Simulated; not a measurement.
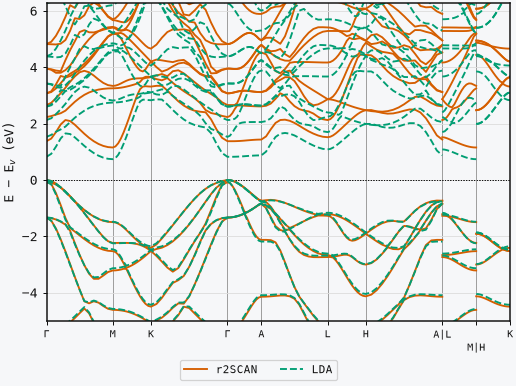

Band structures of CaZn$_{2}$P$_{2}$, space group P-3m1 (No. 164), 5 atoms in the cell, by two methods on the same cell. Each is counted from its own valence-band top.

Q: What changes from one method to the other?

A: r2SCAN gives a gap of 1.15 eV along the path and LDA gives a gap of 0.74 eV along the path. Over the top 3 filled bands the two differ by 0.03 eV on average.

Settings. r2SCAN: DFT r2SCAN, scalar-relativistic, plane waves, PAW, no spin polarisation, 12×12×4 k mesh, 500 eV cutoff, Gaussian smearing of 0.02 eV. LDA: DFT LDA, scalar-relativistic, plane waves, PAW, no spin polarisation, 12×12×4 k mesh, 420 eV cutoff, Gaussian smearing of 0.02 eV.

Of two timed runs behind this, the shorter took 3.5 min of wall time and the longer 5.1 min, on one thread of Intel Xeon at 2.5 GHz (Skylake/Cascade Lake). Shared hosts; development build.
